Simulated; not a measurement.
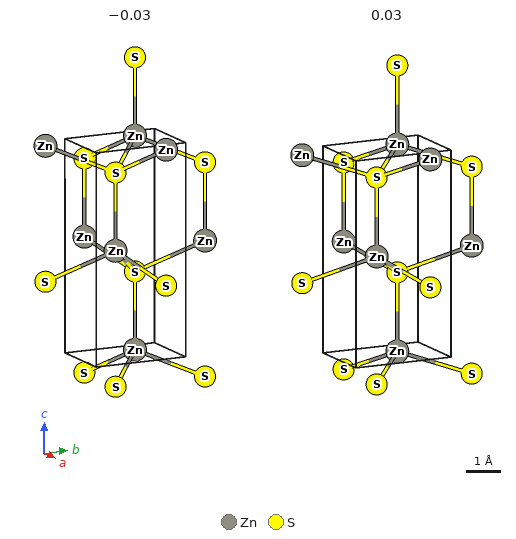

Crystalline ZnS (set up in P6_3mc), under biaxial strain in the a–b plane (c and atoms relaxed), with energies (extrapolated to zero smearing) counted from the relaxed crystal, which is the row at zero. The picture shows the first and the last member. Style: ball-and-stick. Shown: the cell of the calculation, slightly off an axis.

Computed with an electronic-structure code: DFT PBE, scalar-relativistic, plane waves, PAW. (plane-wave cutoff 420 eV; k-point mesh 12 × 12 × 4; occupations gaussian; smearing width 0.02 eV; no spin polarisation; force threshold 0.008 eV/Å)

| strain | energy (meV/atom) | a (Å) | c (Å) | band gap (eV) |
| --- | --- | --- | --- | --- |
| −0.03 | 17.58 | 3.729 | 6.418 | 2.07 |
| −0.02 | 7.75 | 3.767 | 6.380 | 2.09 |
| −0.01 | 1.96 | 3.806 | 6.343 | 2.09 |
| 0.0 | 0.00 | 3.844 | 6.305 | 2.08 |
| 0.01 | 1.69 | 3.883 | 6.271 | 2.05 |
| 0.02 | ? | ? | ? | ? |
| 0.03 | 15.15 | 3.959 | 6.203 | 1.87 |

> One row is withheld. What does the calculation give there?

A parabola through three neighbouring rows (0.0, 0.01, 0.03) gives, with Lagrange weights, (−0.3333)(0.00) + (1.0000)(1.69) + (0.3333)(15.15) = 6.74 meV/atom. The calculation gives 6.81 meV/atom (a = 3.921 Å, c = 6.236 Å). The estimate is 0.07 meV/atom too low. For the gap a parabola through the rows 0.0, 0.01, 0.03 gives 1.98 eV, and the calculation 1.96 eV (semilocal gaps, lower than measured ones as a rule). From the first member to the last: S–Zn 2.320 → 2.400 Å, S–Zn 2.346 → 2.369 Å.

The whole series:

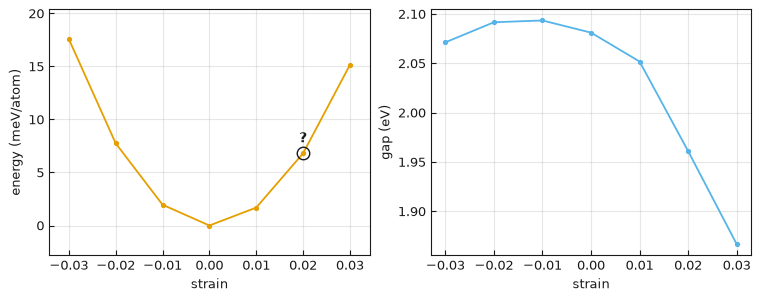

Wall times with 4 atoms in the input, where recorded: PBE single point, 2.3 s; PBE cell relaxation (6 runs), 10 to 16 s each. They ran on one thread of AMD EPYC 9R45 (Zen 5). Launch command: `dft run input.yaml --threads 1 --pin off --max-ram 2560MiB --backend cpu --events-out ev --progress --plain --runs-dir out`. This isn't a like-for-like benchmark. The hosts were shared, so the times are rough. The program was a development build.
